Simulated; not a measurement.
The coordinates of a crystal:

```
W
1.0
     2.87085    0.00000    0.00000
     0.00000    2.87085    0.00000
     0.00000    0.00000    3.93820
W
2
Direct
  0.00000 0.00000 0.00000
  0.50000 0.50000 0.50000
```

**What would you see if this were drawn?**

The element is tungsten. The structure has I4/mmm (No. 139) symmetry and a body-centred tetragonal lattice. The cell holds two atoms. W is coordinated by twelve W in a cuboctahedral arrangement at 2.83 to 2.87 Å. The bonds build a three-dimensional framework.

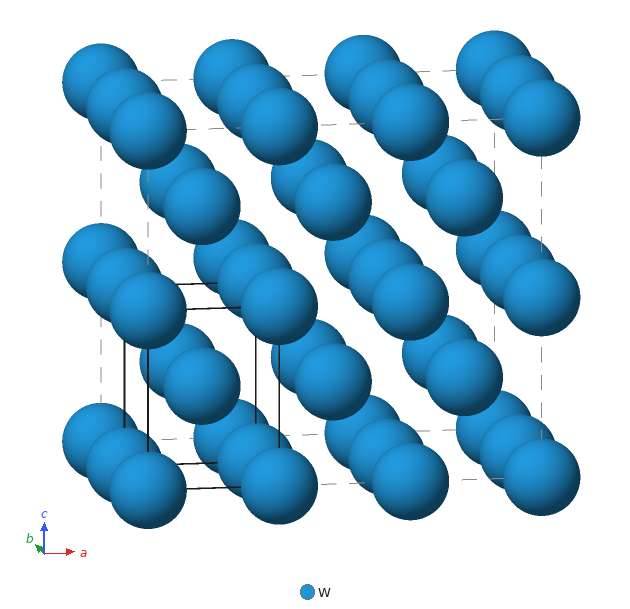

The figure gives a spheres-only picture of the atoms, viewed slightly off an axis. Solid lines give the conventional unit cell, repeated here 3×2×2 times. Colours: tungsten blue.

The cell started as a structure as deposited in the Crystallography Open Database. The cell was then strained or its atoms displaced on purpose. The program was used for an electronic-structure calculation on it.

The PBE single point behind this took 4.1 s on one thread of Intel Xeon 6975P-C (Granite Rapids), with a peak memory of 0.46 GiB. The host was shared, and the program was a development build.
